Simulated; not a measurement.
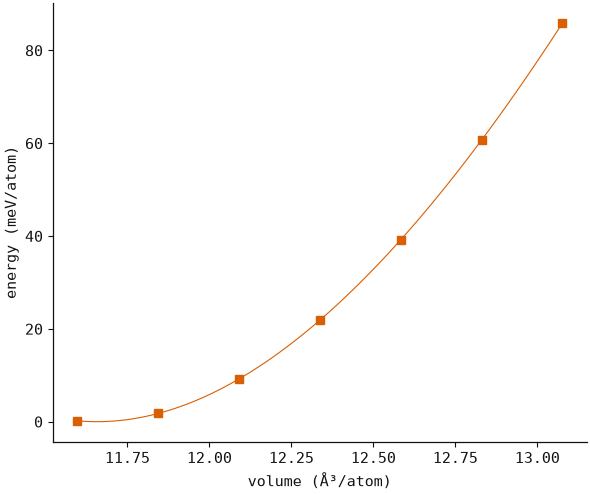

The plot gives the computed energy against volume for VO₂, space group C2/m (No. 12).

Structure:
```cif
data_structure
_symmetry_space_group_name_H-M 'P 1'
_symmetry_Int_Tables_number 1
_cell_length_a 2.9432
_cell_length_b 2.9432
_cell_length_c 5.0480
_cell_angle_alpha 105.222
_cell_angle_beta 105.222
_cell_angle_gamma 62.807
_cell_volume 37.01
loop_
_atom_site_label
_atom_site_type_symbol
_atom_site_fract_x
_atom_site_fract_y
_atom_site_fract_z
_atom_site_occupancy
V1 V 0.00000 0.00000 0.00000 1
O1 O 0.26167 0.26167 0.79892 1
O2 O 0.73833 0.73833 0.20108 1
```

Method: plane-wave DFT, collinear spins; energies at scaled volumes of the given cell, shape and fractions fixed, counted from the fit's minimum, third-order Birch-Murnaghan fit. Level: PBE with D4, collinear spin.

k mesh 10×10×6; occupations Fermi–Dirac; smearing width 0.05 eV; potentials built-in PAW; wave cutoff 420 eV; density cutoff 1680 eV.

From this curve and the settings, what does the calculation give for the pressure at the same points?

The pressure falls from 1.04 GPa at volume 11.60 Å³/atom to −17.49 GPa at 13.08 Å³/atom, and changes sign near 11.66 Å³/atom.

| volume (Å³/atom) | pressure (GPa) |
| --- | --- |
| 11.60 | 1.04 |
| 11.84 | −2.99 |
| 12.09 | −6.58 |
| 12.34 | −9.79 |
| 12.58 | −12.66 |
| 12.83 | −15.21 |
| 13.08 | −17.49 |

Note: shape and atomic fractions are frozen while scaling, which makes layered, chain and framework solids too stiff.

The PBE+D4 equation of state behind this (3 atoms in its input) took 60 s on 2 threads of Arm Neoverse V2. The host was shared with other jobs. The program was a development build.
